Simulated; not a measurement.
# HgH: what the fields show

Input

```
crystal:
  lattice:
    - [3.7036326428, 0.1041355335, 0.0567786335]
    - [0.1635958509, 8.3375534446, -0.0986697705]
    - [-1.795028629, -0.1065927907, 3.2424972837]
  atoms:
    - { symbol: Hg, position: [0.8784837391, 0.2492840861, 0.8690787693] }
    - { symbol: Hg, position: [0.3737969652, 0.7502674721, 0.3768504424] }
    - { symbol: H, position: [0.1970980154, -0.095736904, 0.5549904404] }
    - { symbol: H, position: [0.5503538855, 0.5961853458, 0.1988129531] }
basis:
  ecutwfc: 420
kpoints:
  mp_grid: { grid: [8, 4, 8] }
hamiltonian:
  xc: pbe
scf:
  occupations: { method: gaussian, width: 0.02 }
output:
  forces: true
  stress: true
  eigenvalues: true
  write_density: true
  write_potential: true
  elf: true
  volumetric_format: npy
relax:
  adjacent_minimum: "off"
  f_tol: 0.025
  max_steps: 70
  cell: { stress_tol: 0.12 }
```

Run with:

```sh
dft run input.yaml --threads 2 --pin off --max-ram 5120MiB --backend cpu --events-out ev --progress --plain --runs-dir out
```

Below, planes, directions and counts refer to the standardised cell (a = 6.36 Å, b = 3.81 Å, c = 8.34 Å, α = 90.06°, β = 93.21°, γ = 89.96°).

The fields are those of the relaxed geometry.

Space group P1; a cell that goes back to a database of computed crystals (as listed there, or changed since), not necessarily the ambient phase.

These are results of DFT PBE, scalar-relativistic, plane waves, PAW, not measurements.

In a PAW calculation such maps are meaningful between the atoms, not at the nuclei.

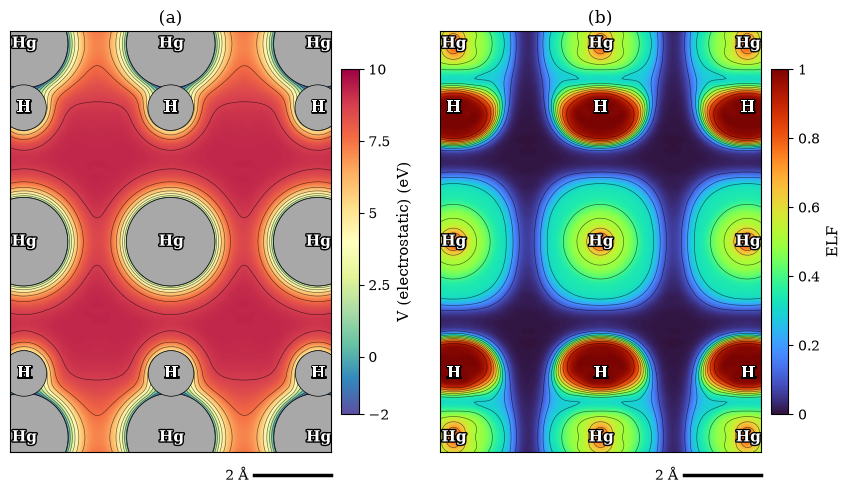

Figure 1. (a) electrostatic potential energy of an electron; (b) ELF on the (101̄) plane of the standardised cell. Grey discs cover the atomic cores in the potential map.

Describe what can be read from this map.

Atoms in the plane: Hg and H. Hg–H (1.66 Å): the ELF climbs to about 1 towards the hydrogen. The features right at Hg lie inside the PAW spheres, where the map follows smoothed inner orbitals and isn't to be read closely. Outside the cores the potential energy rises away from the atoms and is highest about 2.4 Å from the nearest atoms; its zero is arbitrary.

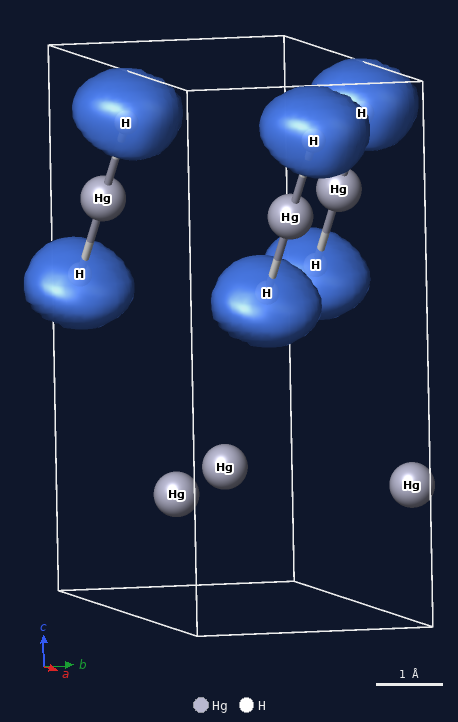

Figure 2. Isosurface of the ELF at 0.9 (blue), seen slightly off an axis. Only the valence region is drawn (cores and ρ < 0.01 e/Å³ removed). Sticks mark near contacts.

Where are the electrons localised?

The surface consists of four regions around hydrogen nuclei, counted in one cell of 8 atoms. Regions shared between cells count once.

Does the calculation make it a metal, or give it a gap?

It is gapped, with a Kohn–Sham gap of 1.6 eV on the k-point mesh (the band edges may lie off the mesh, which would make the gap smaller).

Timing: the PBE cell relaxation behind this (4 atoms in its input) took 31 s (wall time) on 2 threads of Arm Neoverse V2, with a peak memory of 0.6 GiB. The host was shared, so the time is rough. The program was a development build.
